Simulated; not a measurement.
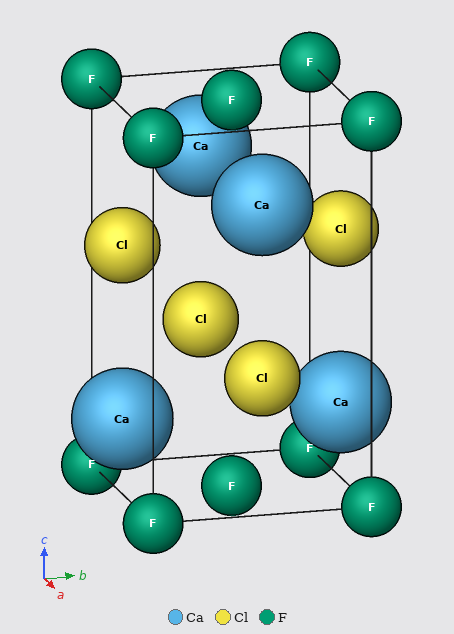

A spheres-only rendering, viewed slightly off an axis. The parallelepiped is the conventional unit cell.

### Formula?

CaClF. The cell holds 2 Ca, 2 Cl, 2 F, counting shared atoms by their share.

### What are the crystal system and the lattice centring?

Primitive tetragonal.

### State the space group and its number.

P4/nmm (No. 129), with Ca on 2c, Cl on 2c and F on 2a.

### Which known structure type is this?

PbFCl type.

The structure was taken from a structure listed in the Materials Project. Earlier steps of the study may have refined or changed the cell and positions. It was the input of a calculation with the program.

Time and hardware: the PBE single point behind this needed 4.1 s of wall time on one thread of Intel Xeon Platinum 8259CL (Skylake/Cascade Lake). Shared host; development build.
